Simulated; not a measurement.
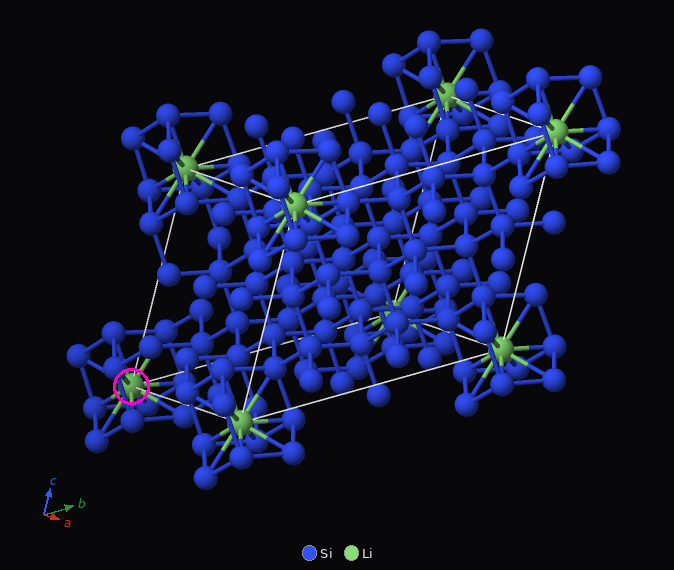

Structure drawing (ball-and-stick), viewed slightly off an axis. Thin lines show the simulation cell, with boundary atoms drawn in all their periodic places. Outside the box, the atoms bonded to those within are drawn.

The composition is LiSi$_{54}$.

Question: How far does the bonding extend?

Answer: The bonds build a three-dimensional framework.

Question: Describe the circled atom and its bonds.

Answer: It is the only lithium atom in the cell, bonded to ten Si.

Origin of the cell: a structure listed in the Materials Project, repeated into a supercell with a point defect put in. The atoms were relaxed in a fixed cell with DFT PBE, scalar-relativistic, plane waves, PAW.

Time and hardware: the PBE relaxation behind this (55 atoms in its input) took 1.8 min of wall time on 8 threads of Intel Xeon 6975P-C (Granite Rapids), with a peak memory of 8.4 GiB. The host was shared with other jobs. The program was a development build.
